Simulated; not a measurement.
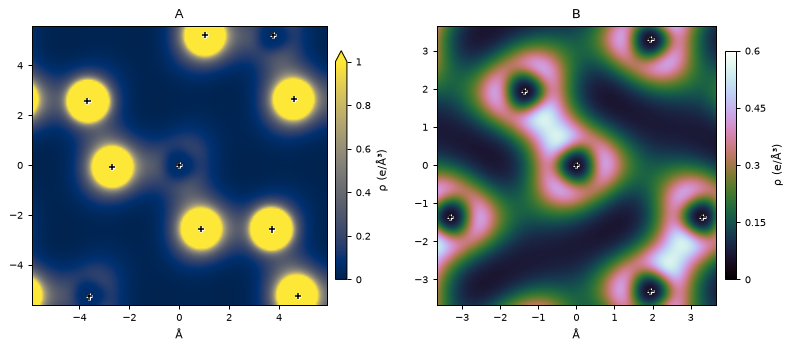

The valence electron density of 2 systems, each on a plane through atoms (crosses mark nuclei in the plane).

Computed with DFT PBE, scalar-relativistic, plane waves, PAW.

System 1: Si, the (100) plane of the conventional cell. Space group Ia-3.

System 2: Al₈In₇Sb₁₇ (cell charge +2, with a compensating background) (cell with a defect), the (001) plane of the calculation cell. 

```
CELL_PARAMETERS angstrom
-9.07664 0.00000 6.43071
0.00000 9.07664 -6.43071
0.00000 -9.07664 -6.43071
ATOMIC_POSITIONS crystal
Al 0.99508 0.24883 0.74563
Al 0.00320 0.00437 0.99945
Al 0.99508 0.49563 0.49883
Al 0.00320 0.74945 0.25437
Al 0.50492 0.50375 0.00055
Al 0.50492 0.75055 0.75375
Al 0.49680 0.25117 0.24625
Al 0.49680 0.99625 0.50117
Sb 0.25000 0.75000 0.00000
In 0.25000 0.50178 0.25591
In 0.25000 0.00591 0.75178
In 0.25000 0.25000 0.50000
In 0.75412 0.99822 0.24822
In 0.75000 0.25000 0.00000
In 0.75000 0.75000 0.50000
In 0.74588 0.49409 0.74409
Sb 0.99322 0.75706 0.00706
Sb 0.99954 0.50816 0.26107
Sb 0.99954 0.01107 0.75816
Sb 0.99948 0.25810 0.50810
Sb 0.50678 0.01384 0.26384
Sb 0.50046 0.26153 0.00862
Sb 0.50046 0.75862 0.51153
Sb 0.50052 0.50862 0.75862
Sb 0.25000 0.74294 0.73616
Sb 0.25000 0.48616 0.99294
Sb 0.25000 0.99138 0.49190
Sb 0.25000 0.24190 0.24138
Sb 0.75291 0.99184 0.99138
Sb 0.74709 0.23847 0.73893
Sb 0.75291 0.74138 0.24184
Sb 0.74709 0.48893 0.48847
```

**Match each panel to its system.**

Panel A is system 2, Al₈In₇Sb₁₇: the plane holds Al, In and Sb. Al–Sb (2.71 Å): the density is about 0.38 e/Å³ at the midpoint. Panel B is system 1, Si: the plane holds Si. Si–Si (2.38 Å): the density is about 0.54 e/Å³ at the midpoint.

Wall times: PBE single point (8 atoms), 6.7 s on 2 threads of Intel Xeon at 2.7 GHz; PBE relaxation (32 atoms), 2.1 min on 4 threads of Intel Xeon at 2.5 GHz (Skylake/Cascade Lake). Launch command of the longer: `dft run input.yaml --threads 4 --pin off --max-ram 10240MiB --backend cpu --events-out ev --progress --plain --runs-dir out`. Each time covers all that its run computed. The hosts were shared, so the times are rough. The program was a development build.
